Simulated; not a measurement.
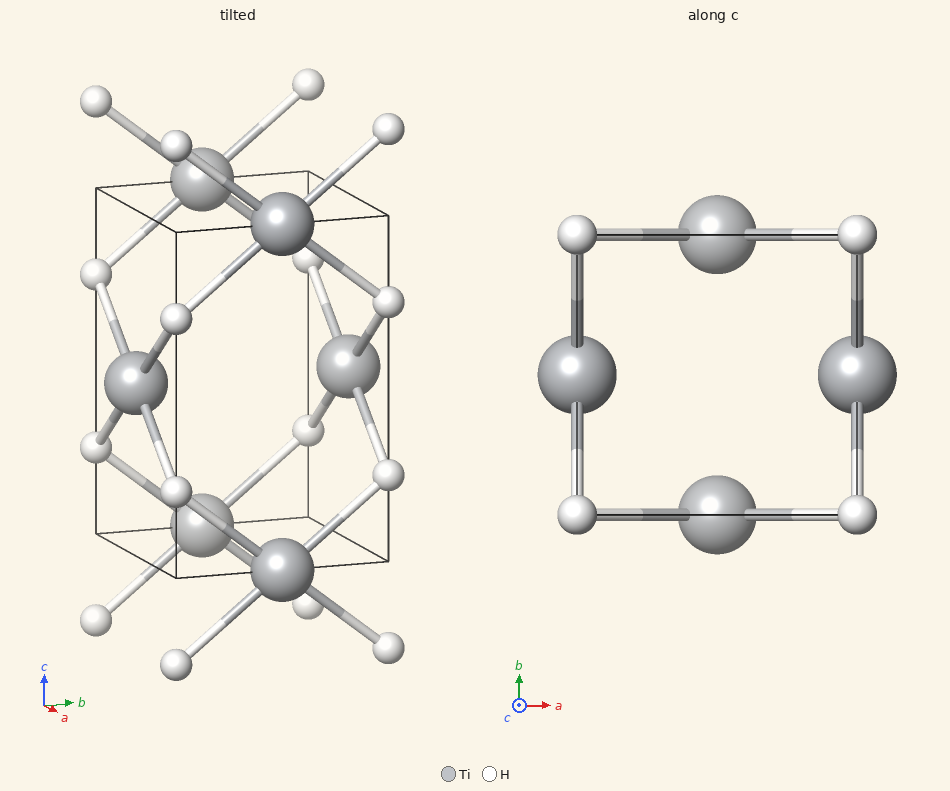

Ball-and-stick drawing of the structure, looking slightly off an axis and along the c axis. The lines enclose the conventional unit cell; boundary atoms appear with their images. Some atoms of the next cells are drawn as well. Cell: a = 2.95 Å, b = 2.95 Å, c = 4.60 Å, α = 90.00°, β = 90.00°, γ = 90.00°.

The model was built from a structure listed in the Materials Project. Earlier steps of the study may have refined or changed the cell and positions. The program was used for an electronic-structure calculation on it.

**In words:**

The compound is TiH. Space group: P4_2/mmc (No. 131). Lattice: primitive tetragonal. Content of the cell: 2 Ti, 2 H (Z = 2). Each Ti atom is coordinated by four H in a distorted square planar arrangement at about 1.9 Å. H is linked to four Ti in a tetrahedral arrangement at about 1.9 Å. Not all metal-metal contacts are counted. The bonds build a three-dimensional framework.

The calculation used DFT PBE, scalar-relativistic, plane waves, PAW, with an energy cutoff of 420 eV, a 16×16×10 sampling of the Brillouin zone, Gaussian smearing of 0.1 eV, no spin polarisation.

**Metal or not?**

A metal: bands cross the Fermi level.

**What does a Bader analysis give?**

Ti +0.83 e; H -0.83 e.

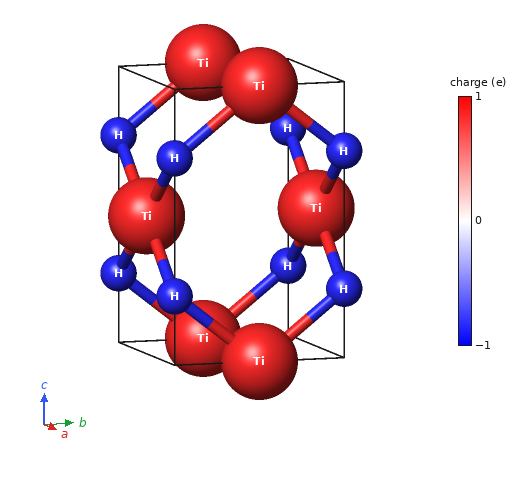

The atoms coloured by those charges. The run's cell of 4 atoms is drawn.

**Does the calculation find this structure at rest?**

Yes. All forces vanish to within 0.01 eV/Å. The pressure is 0.0 GPa, close to zero.

The PBE single point behind this (4 atoms in its input) took 44 s of wall time on one thread of Intel Xeon Platinum 8488C (Sapphire Rapids), with a peak memory of 0.58 GiB. The command was `dft run input.yaml --threads 1 --pin off --max-ram 2560MiB --backend cpu --events-out ev --progress --plain --runs-dir out`. The host was shared, so the time is rough. The program was a development build.
